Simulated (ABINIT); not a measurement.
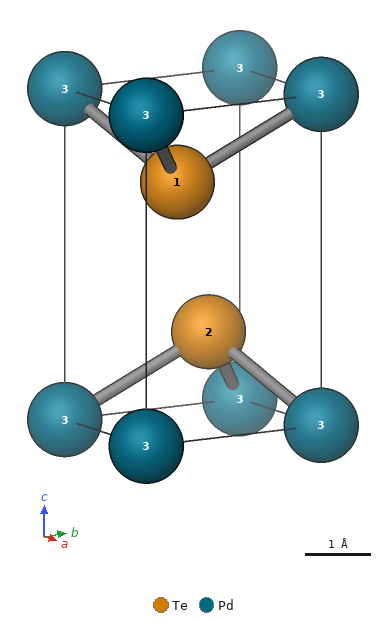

*The input geometry (ball-and-stick view of the cell of the calculation, seen slightly off an axis; atoms are numbered from 1 in the order of the input).*

Near neighbours in the crystal (not all of them lie inside the picture): Te has 3 Pd at 2.66 Å; Pd has 6 Te at 2.66 Å.

## PdTe₂: geometry relaxation (part 1 of 3)

PdTe₂ (P-3m1, 3 atoms in the cell), computed with Kohn-Sham DFT of a periodic cell, PBE, PseudoDojo NC SR PBE v0.4.1 standard (ABINIT 10.8.3).

The structure derives from an entry of the Crystallography Open Database. The run did not end well.

**Input**
```
# Pseudopotentials
pp_dirpath "./"
pseudos "Te.upf, Pd.upf"

# Structure
acell 3*1.0
rprim
     7.6278795021     0.0000000000     0.0000000000
    -3.8139397510     6.6059374258     0.0000000000
     0.0000000000     0.0000000000     9.6871140601
ntypat 2
znucl 52 46
natom 3
typat 1 1 2
chkprim 0
chksymtnons 0
tolsym 1.0e-6
xred
            2/3            1/3            3/4
            1/3            2/3            1/4
            0.0            0.0            0.0

# Plane-wave basis
ecut 41.0
ecutsm 0.5

# k points
kptopt 1
ngkpt 6 6 4
nshiftk 1
shiftk 0.0 0.0 0.0

# Exchange and correlation
ixc 11

# Bands and occupations
nband 30
occopt 3
tsmear 0.05 eV

# SCF cycle
nstep 80
tolvrs 1.0e-12

# Output
iomode 3
prteig 0
prtebands 0
prtwf 0
prtden 0

# Relaxation
ionmov 2
optcell 2
ntime 50
tolmxf 2.0e-5
dilatmx 1.08
```

Run as:
```bash
abinit run.abi > log 2>&1
```

**The program's output**
```
.Version 10.8.3 of ABINIT
 Symmetries : space group P-3 m 1 (#164); Bravais hP (primitive hexag.)
================================================================================
 Values of the parameters that define the memory need of the present run
     intxc =       0    ionmov =       2      iscf =       7    lmnmax =       6
     lnmax =       6     mgfft =      64  mpssoang =       3    mqgrid =    3016
     natom =       3  nloc_mem =       1    nspden =       1   nspinor =       1
    nsppol =       1      nsym =      12    n1xccc =    2501    ntypat =       2
    occopt =       3   xclevel =       2
       mpw =        7740          nfft =      147456          nkpt =          24
================================================================================
================================================================================

--------------------------------------------------------------------------------
------------- Echo of variables that govern the present computation ------------
--------------------------------------------------------------------------------
 -outvars: echo values of preprocessed input variables --------
            acell      1.0000000000E+00  1.0000000000E+00  1.0000000000E+00 Bohr
              amu      1.27600000E+02  1.06420000E+02
          chkprim           0
      chksymtnons           0
          dilatmx      1.08000000E+00
             ecut      4.10000000E+01 Hartree
           ecutsm      5.00000000E-01 Hartree
           ionmov           2
              ixc          11
         kptrlatt        6    0    0      0    6    0      0    0    4
          kptrlen      3.87484562E+01
            natom           3
            nband          30
            ngfft          48      48      64
             nkpt          24
            nstep          80
             nsym          12
            ntime          50
           ntypat           2
           occopt           3
          optcell           2
           prtden           0
        prtebands           0
           prteig           0
            prtwf           0
            rprim      7.6278795021E+00  0.0000000000E+00  0.0000000000E+00
                      -3.8139397510E+00  6.6059374258E+00  0.0000000000E+00
                       0.0000000000E+00  0.0000000000E+00  9.6871140601E+00
          spgroup         164
           tolmxf      2.00000000E-05
           tolsym      1.00000000E-06
           tolvrs      1.00000000E-12
           tsmear      1.83746611E-03 Hartree
            typat      1  1  2
           xangst      2.0182499987E+00  1.1652371800E+00  3.8446499974E+00
                       1.7639167121E-11  2.3304743600E+00  1.2815499991E+00
                       0.0000000000E+00  0.0000000000E+00  0.0000000000E+00
            xcart      3.8139397511E+00  2.2019791419E+00  7.2653355451E+00
                       3.3333194947E-11  4.4039582839E+00  2.4217785150E+00
                       0.0000000000E+00  0.0000000000E+00  0.0000000000E+00
             xred      6.6666666667E-01  3.3333333333E-01  7.5000000000E-01
                       3.3333333333E-01  6.6666666667E-01  2.5000000000E-01
                       0.0000000000E+00  0.0000000000E+00  0.0000000000E+00
            znucl       52.00000   46.00000

================================================================================

 chkinp: Checking input parameters for consistency.

================================================================================
== DATASET  1 ==================================================================

--- !DatasetInfo
iteration_state: {dtset: 1, }
dimensions: {natom: 3, nkpt: 24, mband: 30, nsppol: 1, nspinor: 1, nspden: 1, mpw: 7740, }
cutoff_energies: {ecut:  41.0, pawecutdg:  -1.0, }
electrons: {nelect:   5.00000000E+01, charge:   0.00000000E+00, occopt:   3.00000000E+00, tsmear:   1.83746611E-03, }
meta: {optdriver: 0, ionmov: 2, optcell: 2, iscf: 7, paral_kgb: 0, }
...

 Exchange-correlation functional for the present dataset will be:
  GGA: Perdew-Burke-Ernzerhof functional - ixc=11
  J.P.Perdew, K.Burke, M.Ernzerhof, PRL 77, 3865 (1996)

 Real(R)+Recip(G) space primitive vectors, cartesian coordinates (Bohr,Bohr^-1):
 R(1)=  7.6278795  0.0000000  0.0000000  G(1)=  0.1310980  0.0756895  0.0000000
 R(2)= -3.8139398  6.6059374  0.0000000  G(2)=  0.0000000  0.1513790  0.0000000
 R(3)=  0.0000000  0.0000000  9.6871141  G(3)=  0.0000000  0.0000000  0.1032299
 Unit cell volume ucvol=  4.8812684E+02 bohr^3
 Angles (23,13,12)=  9.00000000E+01  9.00000000E+01  1.20000000E+02 degrees

 getcut: wavevector=  0.0000  0.0000  0.0000  ngfft=  48  48  64
         ecut(hartree)=     47.822   => boxcut(ratio)=   2.02142

--- Pseudopotential description ------------------------------------------------
- pspini: atom type   1  psp file is ./Te.upf
  52.00000  16.00000  171031                  znucl, zion, pspdat
12 -101130 2 -1 1294                          pspcod,pspxc,lmax,lloc,mmax
     nproj     2     2     2

- pspini: atom type   2  psp file is ./Pd.upf
  46.00000  18.00000  171031                  znucl, zion, pspdat
12 -101130 2 -1 1252                          pspcod,pspxc,lmax,lloc,mmax
     nproj     2     2     2

   4.97721112E+03                                ecore*ucvol(ha*bohr**3)
--------------------------------------------------------------------------------

================================================================================

=== [ionmov= 2] Broyden-Fletcher-Goldfarb-Shanno method (forces)
================================================================================

--- Iteration: ( 1/50) Internal Cycle: (1/1)
--------------------------------------------------------------------------------

---SELF-CONSISTENT-FIELD CONVERGENCE--------------------------------------------

--- !BeginCycle
iteration_state: {dtset: 1, itime: 1, icycle: 1, }
solver: {iscf: 7, nstep: 80, nline: 4, wfoptalg: 0, }
tolerances: {tolvrs: 1.00E-12, }
...

     iter   Etot(hartree)      deltaE(h)  residm     vres2
 ETOT  1  -343.69844696457    -3.437E+02 1.130E-01 1.080E+04
 ETOT  2  -343.02111607034     6.773E-01 1.507E-01 2.173E+04
 ETOT  3  -345.00600084545    -1.985E+00 1.744E-02 2.477E+03
 ETOT  4  -345.17087663736    -1.649E-01 3.439E-02 6.831E+02
 ETOT  5  -345.23283948003    -6.196E-02 8.392E-04 2.631E+01
 ETOT  6  -345.23516977227    -2.330E-03 7.192E-04 2.825E+00
 ETOT  7  -345.23544934587    -2.796E-04 1.385E-04 9.019E-02
 ETOT  8  -345.23545778872    -8.443E-06 2.331E-04 2.434E-03
 ETOT  9  -345.23545796232    -1.736E-07 3.586E-05 7.130E-04
 ETOT 10  -345.23545802035    -5.803E-08 9.060E-05 8.243E-05
 ETOT 11  -345.23545802839    -8.039E-09 2.225E-05 1.844E-06
 ETOT 12  -345.23545802856    -1.637E-10 6.140E-05 5.188E-08
 ETOT 13  -345.23545802855     2.615E-12 2.209E-05 2.107E-11
 ETOT 14  -345.23545802856    -4.150E-12 6.070E-05 8.137E-13

 At SCF step   14       vres2   =  8.14E-13 < tolvrs=  1.00E-12 =>converged.

 Cartesian components of stress tensor (hartree/bohr^3)
  sigma(1 1)= -2.60205440E-04  sigma(3 2)=  0.00000000E+00
  sigma(2 2)= -2.60205440E-04  sigma(3 1)=  0.00000000E+00
  sigma(3 3)= -2.16884497E-04  sigma(2 1)= -1.56137368E-13

--- !ResultsGS
iteration_state: {dtset: 1, itime: 1, icycle: 1, }
comment   : Summary of ground state results
lattice_vectors:
- [  7.6278795,   0.0000000,   0.0000000, ]
- [ -3.8139398,   6.6059374,   0.0000000, ]
- [  0.0000000,   0.0000000,   9.6871141, ]
lattice_lengths: [   7.62788,    7.62788,    9.68711, ]
lattice_angles: [ 90.000,  90.000, 120.000, ] # degrees, (23, 13, 12)
lattice_volume:   4.8812684E+02
convergence: {deltae: -4.150E-12, res2:  8.137E-13, residm:  6.070E-05, diffor: null, }
etotal    :  -3.45235458E+02
entropy   :   0.00000000E+00
fermie    :   2.91972299E-01
cartesian_stress_tensor: # hartree/bohr^3
- [ -2.60205440E-04,  -1.56137368E-13,   0.00000000E+00, ]
- [ -1.56137368E-13,  -2.60205440E-04,   0.00000000E+00, ]
- [  0.00000000E+00,   0.00000000E+00,  -2.16884497E-04, ]
pressure_GPa:   7.2307E+00
xred      :
- [  6.6667E-01,   3.3333E-01,   7.5000E-01, Te]
- [  3.3333E-01,   6.6667E-01,   2.5000E-01, Te]
- [  0.0000E+00,   0.0000E+00,   0.0000E+00, Pd]
cartesian_forces: # hartree/bohr
- [  2.94167077E-29,  -9.17122183E-29,  -1.96796358E-02, ]
- [ -4.11833908E-29,   1.12092711E-28,   1.96796358E-02, ]
- [  1.17666831E-29,  -2.03804930E-29,  -0.00000000E+00, ]
force_length_stats: {min:   2.35333662E-29, max:   1.96796358E-02, mean:   1.31197572E-02, }
...

 Integrated electronic density in atomic spheres:
 ------------------------------------------------
 Atom  Sphere_radius  Integrated_density
    1        2.00000         11.93017799
    2        2.00000         11.93017799
    3        2.00000         15.30481620

---OUTPUT-----------------------------------------------------------------------

 Cartesian coordinates (xcart) [bohr]
  3.81393975106667E+00  2.20197914193333E+00  7.26533554507500E+00
  3.33331949472215E-11  4.40395828386667E+00  2.42177851502500E+00
  0.00000000000000E+00  0.00000000000000E+00  0.00000000000000E+00
 Reduced coordinates (xred)
  6.66666666666667E-01  3.33333333333333E-01  7.50000000000000E-01
  3.33333333333333E-01  6.66666666666667E-01  2.50000000000000E-01
  0.00000000000000E+00  0.00000000000000E+00  0.00000000000000E+00
 Cartesian forces (fcart) [Ha/bohr]; max,rms= 1.96796E-02 9.27707E-03 (free atoms)
  2.94167077321760E-29 -9.17122182909321E-29 -1.96796357889026E-02
 -4.11833908250465E-29  1.12092711244512E-28  1.96796357889026E-02
  1.17666830928704E-29 -2.03804929535801E-29 -0.00000000000000E+00
 Gradient of E wrt nuclear positions in reduced coordinates (gred)
 -2.24387101929532E-28  7.18038726174503E-28  1.90638876548326E-01
  3.14141942701345E-28 -8.97548407718129E-28 -1.90638876548326E-01
 -8.97548407718129E-29  1.79509681543626E-28 -0.00000000000000E+00
 Scale of Primitive Cell (acell) [bohr]
  1.00000000000000E+00  1.00000000000000E+00  1.00000000000000E+00
 Real space primitive translations (rprimd) [bohr]
  7.62787950210000E+00  0.00000000000000E+00  0.00000000000000E+00
 -3.81393975100000E+00  6.60593742580000E+00  0.00000000000000E+00
  0.00000000000000E+00  0.00000000000000E+00  9.68711406010000E+00
 Unitary Cell Volume (ucvol) [Bohr^3]=  4.88126844996545E+02
 Angles (23,13,12)= [degrees]
  9.00000000000000E+01  9.00000000000000E+01  1.19999999999769E+02
 Lengths [Bohr]
  7.62787950210000E+00  7.62787950205318E+00  9.68711406010000E+00
 Stress tensor in cartesian coordinates (strten) [Ha/bohr^3]
 -2.60205439831469E-04 -1.56137367622491E-13  0.00000000000000E+00
 -1.56137367622491E-13 -2.60205439674106E-04  0.00000000000000E+00
  0.00000000000000E+00  0.00000000000000E+00 -2.16884496726136E-04
 Total energy (etotal) [Ha]= -3.45235458028559E+02

--- Iteration: ( 2/50) Internal Cycle: (1/1)
--------------------------------------------------------------------------------

---SELF-CONSISTENT-FIELD CONVERGENCE--------------------------------------------

--- !BeginCycle
iteration_state: {dtset: 1, itime: 2, icycle: 1, }
solver: {iscf: 7, nstep: 80, nline: 4, wfoptalg: 0, }
tolerances: {tolvrs: 1.00E-12, }
...

     iter   Etot(hartree)      deltaE(h)  residm     vres2
 ETOT  1  -345.00405721791    -3.450E+02 4.482E-04 2.965E+03
 ETOT  2  -344.68259615693     3.215E-01 2.566E-03 4.765E+03
 ETOT  3  -345.23740306876    -5.548E-01 4.892E-03 6.562E+00
 ETOT  4  -345.23815338402    -7.503E-04 1.384E-04 1.036E+00
 ETOT  5  -345.23818673562    -3.335E-05 2.741E-05 8.029E-01
 ETOT  6  -345.23826514326    -7.841E-05 9.219E-06 2.778E-02
 ETOT  7  -345.23826593323    -7.900E-07 2.254E-05 9.328E-03
 ETOT  8  -345.23826681271    -8.795E-07 5.783E-06 7.946E-04
 ETOT  9  -345.23826688761    -7.490E-08 1.345E-05 1.746E-06
 ETOT 10  -345.23826688729     3.275E-10 4.617E-06 4.658E-06
 ETOT 11  -345.23826688775    -4.633E-10 7.763E-06 5.650E-09
 ETOT 12  -345.23826688775     3.979E-13 3.950E-06 2.889E-10
 ETOT 13  -345.23826688775    -7.958E-13 4.369E-06 1.090E-11
 ETOT 14  -345.23826688775    -4.320E-12 3.426E-06 3.439E-14

 At SCF step   14       vres2   =  3.44E-14 < tolvrs=  1.00E-12 =>converged.

 Cartesian components of stress tensor (hartree/bohr^3)
  sigma(1 1)= -1.56872233E-04  sigma(3 2)=  0.00000000E+00
  sigma(2 2)= -1.56872233E-04  sigma(3 1)=  0.00000000E+00
  sigma(3 3)= -1.38794520E-04  sigma(2 1)= -1.50104381E-13

--- !ResultsGS
iteration_state: {dtset: 1, itime: 2, icycle: 1, }
comment   : Summary of ground state results
lattice_vectors:
- [  7.6874240,   0.0000000,   0.0000000, ]
- [ -3.8437120,   6.6575045,   0.0000000, ]
- [  0.0000000,   0.0000000,   9.7501436, ]
lattice_lengths: [   7.68742,    7.68742,    9.75014, ]
lattice_angles: [ 90.000,  90.000, 120.000, ] # degrees, (23, 13, 12)
lattice_volume:   4.9900318E+02
convergence: {deltae: -4.320E-12, res2:  3.439E-14, residm:  3.426E-06, diffor: null, }
etotal    :  -3.45238267E+02
entropy   :   0.00000000E+00
fermie    :   2.79680894E-01
cartesian_stress_tensor: # hartree/bohr^3
- [ -1.56872233E-04,  -1.50104381E-13,   0.00000000E+00, ]
- [ -1.50104381E-13,  -1.56872233E-04,   0.00000000E+00, ]
- [  0.00000000E+00,   0.00000000E+00,  -1.38794520E-04, ]
pressure_GPa:   4.4381E+00
xred      :
- [  6.6667E-01,   3.3333E-01,   7.4797E-01, Te]
- [  3.3333E-01,   6.6667E-01,   2.5203E-01, Te]
- [  1.7148E-42,  -3.0852E-30,   0.0000E+00, Pd]
cartesian_forces: # hartree/bohr
- [ -7.58910224E-29,  -1.04483598E-28,  -1.34227162E-02, ]
- [  8.17287934E-29,   1.07854036E-28,   1.34227162E-02, ]
- [ -5.83777095E-30,  -3.37043863E-30,  -0.00000000E+00, ]
force_length_stats: {min:   6.74087726E-30, max:   1.34227162E-02, mean:   8.94847748E-03, }
...

 Integrated electronic density in atomic spheres:
 ------------------------------------------------
 Atom  Sphere_radius  Integrated_density
    1        2.00000         11.92472915
    2        2.00000         11.92472915
    3        2.00000         15.28590339

---OUTPUT-----------------------------------------------------------------------
```

The PBE cell relaxation behind this (3 atoms in its input) was stopped at its time limit.
